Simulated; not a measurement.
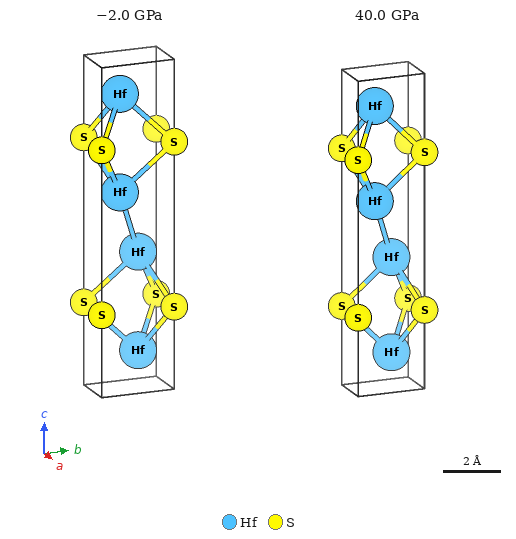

Crystalline Hf2S (set up in P6_3/mmc), relaxed (cell and atoms) at several target pressures. The picture shows the first and the last member. Style: ball-and-stick. Shown: the cell of the calculation, slightly off an axis.

Computed with an electronic-structure code: DFT PBE, scalar-relativistic, plane waves, PAW. Set-up: plane-wave cutoff 420 eV; k-point mesh 12 × 12 × 4; occupations gaussian; smearing width 0.1 eV; no spin polarisation; cell and atoms relaxed; force threshold 0.008 eV/Å.

| pressure (GPa) | volume (Å³/atom) | a (Å) | c (Å) |
| --- | --- | --- | --- |
| −2.0 | 19.872 | 3.409 | 11.848 |
| 0.0 | 19.560 | 3.388 | 11.805 |
| 2.0 | 19.262 | 3.367 | 11.773 |
| 5.0 | 18.869 | 3.341 | 11.712 |
| 10.0 | ? | ? | ? |
| 20.0 | 17.317 | 3.228 | 11.512 |
| 40.0 | 15.889 | 3.118 | 11.326 |

One row is withheld. What does the calculation give there?

Murnaghan's form V = V₀(1 + B′P/B₀)^(−1/B′), with V₀ = 19.560 Å³ from the row at zero pressure, fits the other rows with B₀ = 131 GPa and B′ = 3.48 (largest miss 0.011 Å³). At 10.0 GPa it gives 19.560 × (1 + 3.48 × 10.0/131)^(−1/3.48) = 18.280 Å³ per atom. The calculation gives 18.282 Å³/atom (a = 3.299 Å, c = 11.635 Å). The estimate is 0.002 Å³/atom too low. From the first member to the last: Hf–Hf 3.409 → 3.118 Å, Hf–Hf 3.091 → 2.879 Å, Hf–S 2.647 → 2.481 Å.

The whole series:

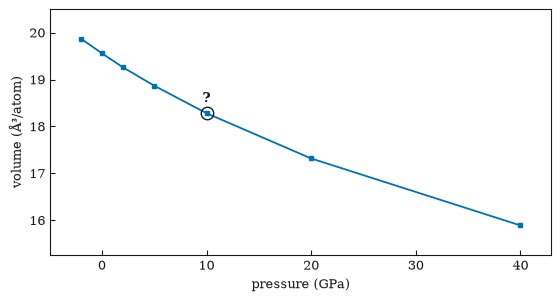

Cost: 7 of the runs behind this (inputs of 6 atoms) took 2.4 to 4.1 min of wall time each (median 2.8 min), on one thread of Arm Neoverse V1 or Intel Xeon Platinum 8175M (Skylake/Cascade Lake). Of these: PBE cell relaxation, 4.1 min. Launch command: `dft run input.yaml --threads 1 --pin off --max-ram 2560MiB --backend cpu --events-out ev --progress --plain --runs-dir out`. The hosts were shared, so the times are rough. The program was a development build.
